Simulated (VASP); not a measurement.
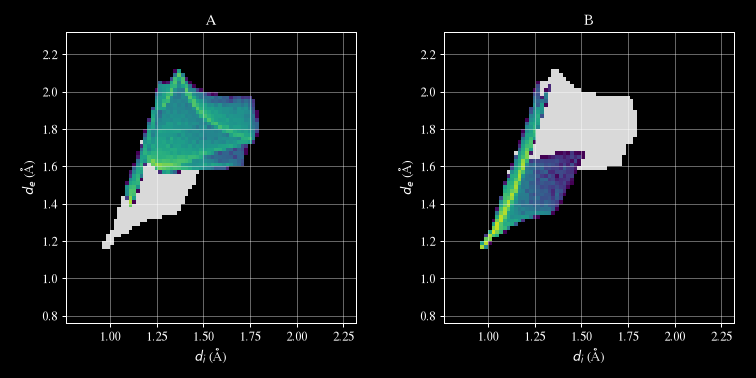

Fingerprint plots of the Hirshfeld surface computed for one SiO$_{4}$ unit (covalently bonded non-metal atoms) in ZrSiO₄ (I4_1/amd, No. 141), each panel colouring one kind of contact over the whole plot in grey. The kinds are O···O, O···Zr, in shuffled order.

The surface is where the fragment's share of the procrystal density (the sum of the densities of spherically averaged neutral Hartree-Fock atoms) equals one half. d_i and d_e are the distances from the surface to the nearest nucleus inside and outside. From Rb on the atoms have core potentials, so only their outer electrons count.

The cell is taken from an entry of the Crystallography Open Database, as set up for an electronic-structure calculation.

```cif
data_structure
_symmetry_space_group_name_H-M 'I4_1/amd:1'
_symmetry_Int_Tables_number 141
_cell_length_a 6.6070
_cell_length_b 6.6070
_cell_length_c 5.9820
_cell_angle_alpha 90.000
_cell_angle_beta 90.000
_cell_angle_gamma 90.000
_cell_volume 261.13
loop_
_atom_site_label
_atom_site_type_symbol
_atom_site_symmetry_multiplicity
_atom_site_Wyckoff_symbol
_atom_site_fract_x
_atom_site_fract_y
_atom_site_fract_z
_atom_site_occupancy
Zr1 Zr 4 a 0.00000 0.00000 0.00000 1
Si1 Si 4 b 0.00000 0.00000 0.50000 1
O1 O 16 h 0.31610 0.50000 0.17970 1
```

Which panel shows which contact, and what share of the surface does each take?

Answer. A: O···O, 60 % of the area, smallest d_i + d_e about 2.5 Å. B: O···Zr, 37 % of the area, smallest d_i + d_e about 2.1 Å.

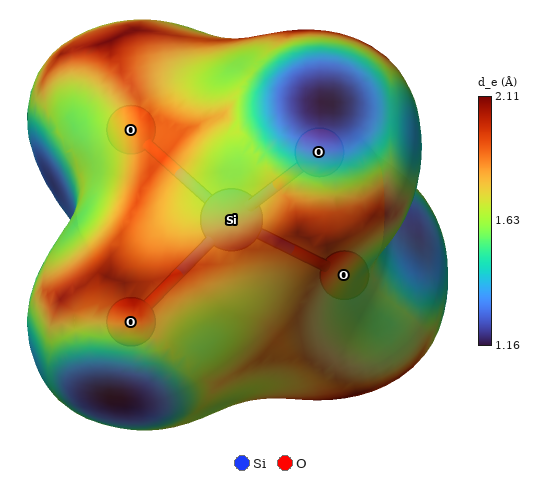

Hirshfeld surface computed for one SiO$_{4}$ unit (covalently bonded non-metal atoms) in ZrSiO₄ (I4_1/amd, No. 141), coloured by d_e.

Run time: the PBE single point behind this (12 atoms in its input) took 5.1 min of wall time on one MPI rank of Intel Xeon Platinum 8375C (Ice Lake). Launch command: `mpirun -np 1 vasp_std > vasp.out`. The host was shared with other jobs.
